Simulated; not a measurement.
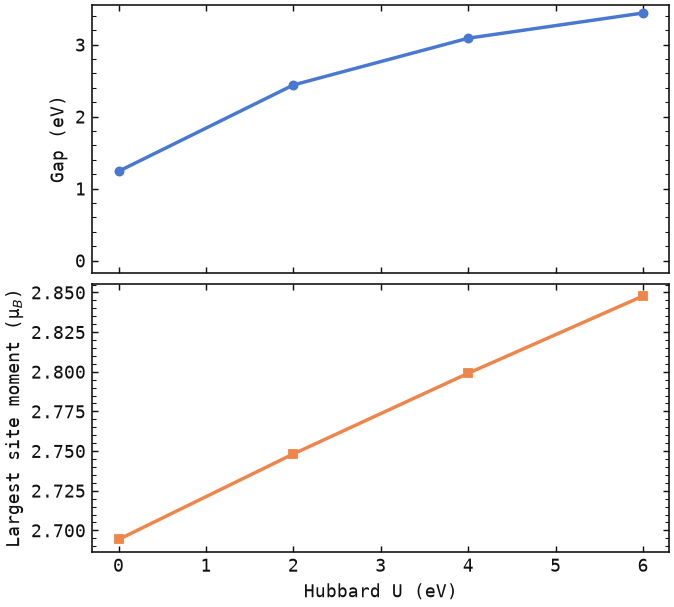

Band gap on the k mesh and largest site moment against U.

System: KCrO2, space group R-3m, 4 atoms in the primitive cell; a = 3.044 Å, c = 17.892 Å (hexagonal axes). A Hubbard U on Cr d is varied; the state is ferromagnetic throughout. PBE, all-electron LAPW, collinear spin, no spin-orbit coupling, 13×13×13 k mesh, Fermi-Dirac smearing of 0.05 eV.

Q: What does U do to the gap and the moment?

A: The gap goes from 1.24 eV at U = 0 eV to 3.44 eV at U = 6 eV. For each eV of U it grows by 0.60 eV at first and by 0.18 eV at the end. The largest site moment rises from 2.69 to 2.85 μB.

```
U (eV)  gap (eV)  moment (μB)
     0      1.24         2.69
     2      2.44         2.75
     4      3.09         2.80
     6      3.44         2.85
```

The magnetic state is the one that this start led to; another may lie lower. LDA, GGA and most meta-GGA functionals understate gaps. The size of a U depends on the program's projectors, so values don't carry over to other programs.

Cost: 4 timed runs behind this (inputs of 4 atoms) took 3 to 12 min of wall time each, on 2 threads of Arm Neoverse V1. Launch command: `dft run input.yaml --threads 2 --pin off --max-ram 6144MiB --backend cpu --events-out ev --progress --plain --runs-dir out`. The hosts were shared with other jobs. The program was a development build.
